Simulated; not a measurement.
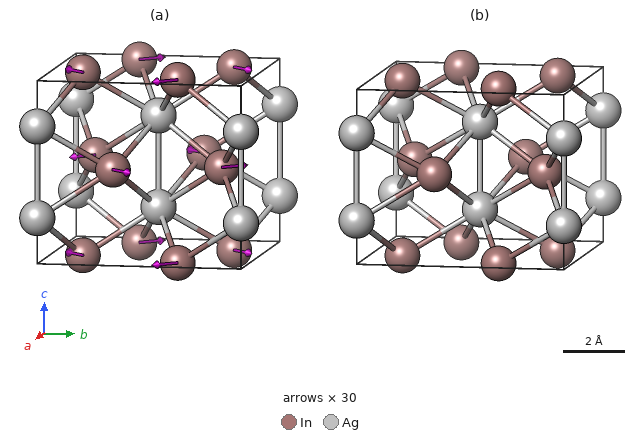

The structure of solid In2Ag (built on the database_140 type) before (left) and after (right) a relaxation, at one scale. The purple arrows give the displacements (the part carried along by the change of the cell is left out), 30 times their true length.

A ball-and-stick model of the conventional cell (2 times the calculation's cell), seen slightly off an axis. Lengths and directions refer to the drawn axes.

Case: structure reported for this formula (I4/mcm, No. 140).

The calculation used an electronic-structure code, DFT PBE, scalar-relativistic, plane waves, PAW. Set-up: plane-wave cutoff 420 eV; k-point mesh 8 × 8 × 8; occupations gaussian; smearing width 0.1 eV; no spin polarisation; cell and atoms relaxed; force threshold 0.01 eV/Å; at most 80 steps.

Question: Summarise the run.

Answer: The largest moves relative to the cell, 0.035 Å, are those of In atoms. Ag stays in place. The drawn cell changes as follows: a = b 6.832 → 6.950 Å (+1.7 %), c 6.085 → 5.813 Å (−4.5 %); the volume changes by −1.1 %. Near-neighbour distances that change, for instance: Ag–Ag 3.043 → 2.906 Å, In–In 3.072 → 3.054 Å, Ag–In 2.987 → 3.002 Å. Among the angles between lasting bonds that change: Ag–In–Ag 61.2° → 57.9°. The space group stays I4/mcm (No. 140). After 3 accepted moves (5 points after the start) the energy has fallen by 47.4 meV per cell of the calculation. The largest force component goes from 0.015 to 0.0056 eV/Å. Pressure: −0.23 GPa at the start and −0.02 GPa at the end. The line search rejected the trial step at point 2 of the run, counted from 0. The SCF was repeated once at an unchanged geometry on a basis and grid sized afresh for the cell, which shifted the energy by 0.5 meV per cell of the calculation at most.

Timing: the PBE cell relaxation behind this (6 atoms in its input) took 2.3 min (wall time) on one thread of Arm Neoverse V2, with a peak memory of 0.62 GiB. Launch command: `dft run input.yaml --threads 1 --pin off --max-ram 2560MiB --backend cpu --events-out ev --progress --plain --runs-dir out`. The host was shared, and the program was a development build.
